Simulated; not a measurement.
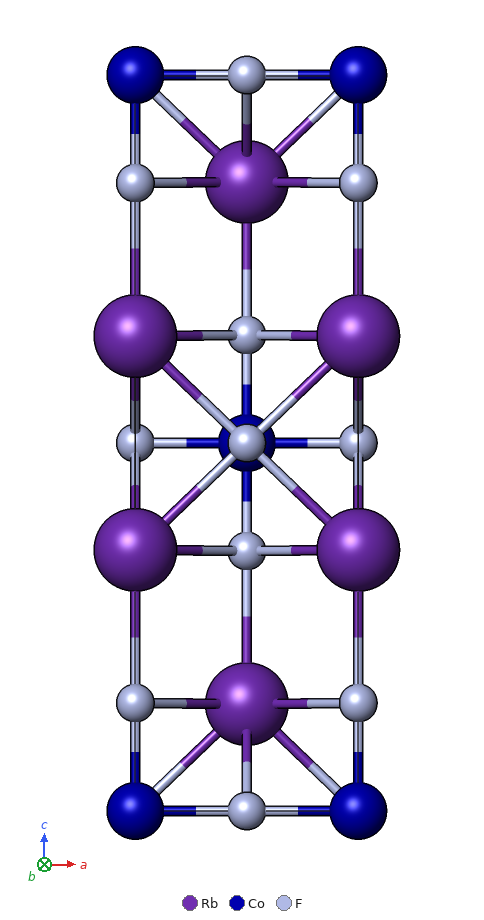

The crystal in a ball-and-stick representation, seen along the b axis. Atoms at the boundary of the conventional unit cell (the box) are drawn once for each face, edge or corner they touch.

The lattice constants are a = 4.20 Å, b = 4.20 Å, c = 13.88 Å, α = 90.00°, β = 90.00°, γ = 90.00°.

Sticks mark Co–F up to 2.38 Å, F–Rb up to 3.60 Å (cut-off distances).

The composition is Rb₂CoF₄.

Q: What are the crystal system and the lattice centring?

A: Body-centred tetragonal.

Q: Describe the coordination of Co.

A: Six F in an octahedral arrangement at about 2.0 to 2.1 Å.

Q: Describe the bonded network.

A: With all bonds counted the structure is a three-dimensional framework. Leaving out the bonds to Rb, what remains is CoF4 layers parallel to (001).

Source of the structure: a structure listed in the Materials Project. Earlier steps of the study, as a rule a relaxation of our own, may have changed the cell and positions, so they can lie some per cent off the listed ones. The program was used for an electronic-structure calculation on it.

Run time: the PBEsol single point behind this (7 atoms in its input) needed 27 s of wall time on one thread of Arm Neoverse V2, with a peak memory of 0.5 GiB. The command was `dft run input.yaml --threads 1 --pin off --max-ram 2560MiB --backend cpu --events-out ev --progress --plain --runs-dir out`. The host was shared with other jobs. The program was a development build.
